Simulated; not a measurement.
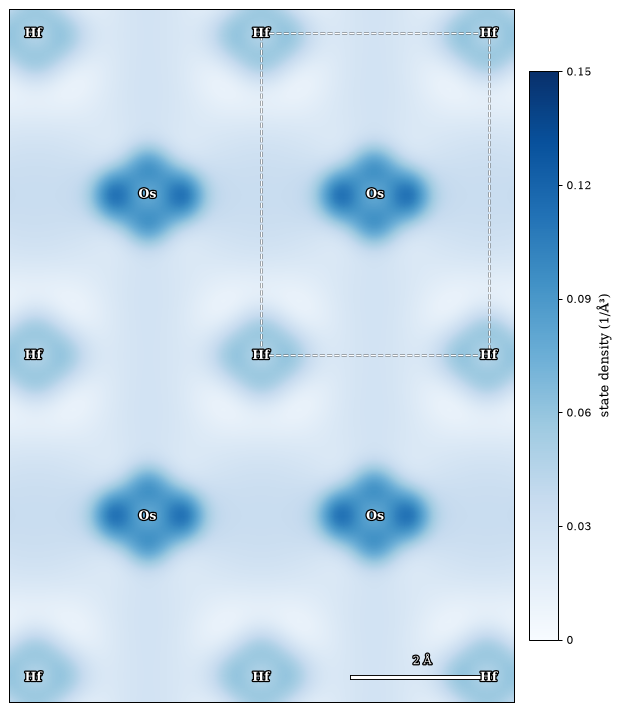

Figure 1: HfOs. Density of the Kohn–Sham states from −1.2 to 0.0 eV about the Fermi level (the filled states just under the Fermi level), scaled to one electron a cell: a map on the (101̄) plane of the conventional cell.

Space group Pm-3m. Spin-orbit coupling, left out here, splits and shifts the levels of such heavy elements, by tenths of an eV up to several eV.

The calculation used DFT r2SCAN, scalar-relativistic, plane waves, PAW.

Core electrons are frozen (PAW), so the fields are smoothed inside the atomic spheres.

```cif
data_structure
_symmetry_space_group_name_H-M 'P 1'
_symmetry_Int_Tables_number 1
_cell_length_a 3.2390
_cell_length_b 3.2390
_cell_length_c 3.2390
_cell_angle_alpha 90.000
_cell_angle_beta 90.000
_cell_angle_gamma 90.000
_cell_volume 33.98
loop_
_atom_site_label
_atom_site_type_symbol
_atom_site_fract_x
_atom_site_fract_y
_atom_site_fract_z
_atom_site_occupancy
Hf1 Hf 0.00000 0.00000 0.00000 1
Os1 Os 0.50000 0.50000 0.50000 1
```

> Which atoms and orbitals make up these states?

Projected on a minimal set of atomic orbitals (Löwdin), they are Hf 5d (45 %), Os 5d (35 %) and Hf 6s (10 %).
In space (atomic cells sized by Bader volumes) the density divides as Os about 70 % and Hf about 30 %. The two measures disagree here: the projection uses a minimal set of atomic orbitals, while the spatial cells share out diffuse density by volume.

The run took 8.8 s on 1 thread of Arm Neoverse N1, on a shared host, peak memory 0.41 GiB.
